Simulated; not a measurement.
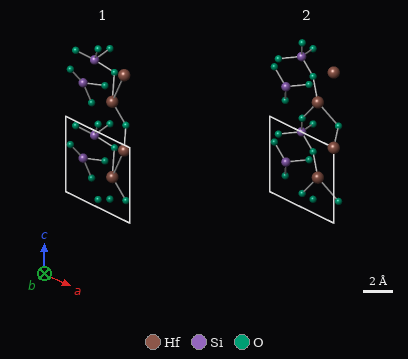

Two geometries of solid HfSiO4 (set up in P1), drawn at one scale. One is the start of a relaxation, the other its converged end. A ball-and-stick model of the cell of the calculation, reduced to other axes, repeated 1 × 1 × 2 with one cell outlined, seen along the b axis. Lengths and directions refer to the drawn axes.

Level of theory: DFT PBE, scalar-relativistic, plane waves, PAW. (plane-wave cutoff 420 eV; k-point mesh 6 × 6 × 6; occupations gaussian; smearing width 0.05 eV; no spin polarisation; atoms relaxed in a fixed cell; force threshold 0.01 eV/Å; at most 80 steps)

Which of the two is the end point?

Answer. Structure 2 is the relaxed one. Case: all atoms moved at random, sigma 0.4 Å for each component, cell strained at random, sigma 0.03; relaxed back. After 7 accepted moves (8 points after the start) the energy has fallen by 32.683 eV per cell of the calculation. Largest force component: 32 eV/Å at the start, 0.0051 eV/Å at the end. 1 step only repeated the SCF at the same geometry. The atom that moves furthest is an O atom (0.79 Å roughly along [−3 −1 −1]). By element the largest moves are O 0.79 Å, Hf 0.70 Å, Si 0.48 Å. The cell doesn't change. Some distances before and after: Hf–O 3.348 → 2.125 Å, O–Si 2.580 → 1.659 Å, Hf–O 1.532 → 2.363 Å, Hf–Hf 2.814 → 3.641 Å. New near contacts form, among them: Hf–O (2.73 → 2.12 Å), Hf–O (2.75 → 2.09 Å), Hf–O (3.35 → 2.12 Å), O–Si (2.58 → 1.66 Å). Bond angles that change, for instance: Hf–O–Si 155.1° → 101.3°, O–Si–O 161.3° → 117.4°, O–Si–O 157.3° → 114.5°. The space group (tolerance 0.01 Å) goes from P1 (No. 1) to P-1 (No. 2). The run took 13 min on 2 threads of Arm Neoverse V2, on a shared host, peak memory 0.93 GiB.
